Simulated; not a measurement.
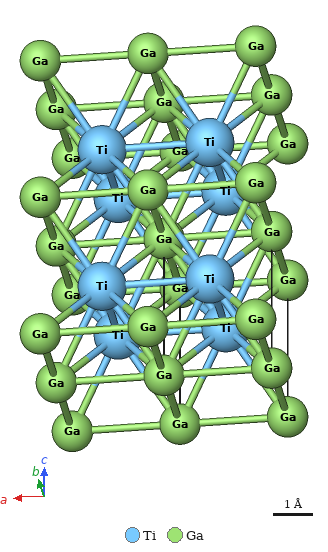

The starting point is solid TiGa (set up in P4/mmm). The picture is a ball-and-stick view of the cell of the calculation, repeated 2 × 2 × 2 with one cell outlined, seen from a free direction.

Theory: DFT PBE, scalar-relativistic, plane waves, PAW. Settings: plane-wave cutoff 420 eV; k-point mesh 14 × 14 × 10; occupations gaussian; smearing width 0.1 eV; no spin polarisation.

The variant: Equal strain along all axes, −2.0 %, is applied. Symmetry leaves the atoms no freedom, so this is a single point.

### Predict the response.

Near-neighbour distances before and after: Ti–Ti 2.817 → 2.761 Å, Ga–Ga 2.817 → 2.761 Å, Ga–Ti 2.812 → 2.756 Å. The space group stays P4/mmm (No. 123). The energy rises by 22.2 meV per atom. The pressure goes from 0.1 to 8.1 GPa. The principal stresses (compression positive) are 8.3 GPa along c and 8.0 GPa across it. All forces vanish by symmetry. Both are metals.

The changed structure in the same view:

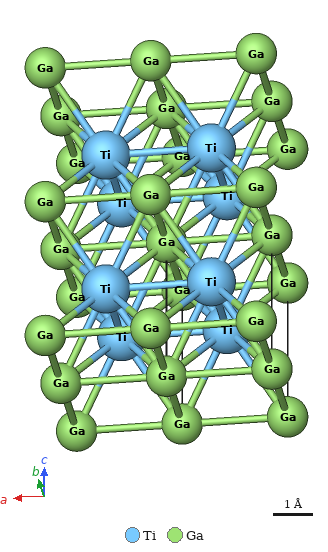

Of two of the runs behind this (PBE single point; inputs of 2 atoms), the shorter took 5.1 s of wall time and the longer 6.4 s, on one thread (processor not recorded). Launch command: `dft run input.yaml --threads 1 --pin off --max-ram 1331MiB --backend cpu --events-out ev --progress --plain --runs-dir out`. The program was a development build.
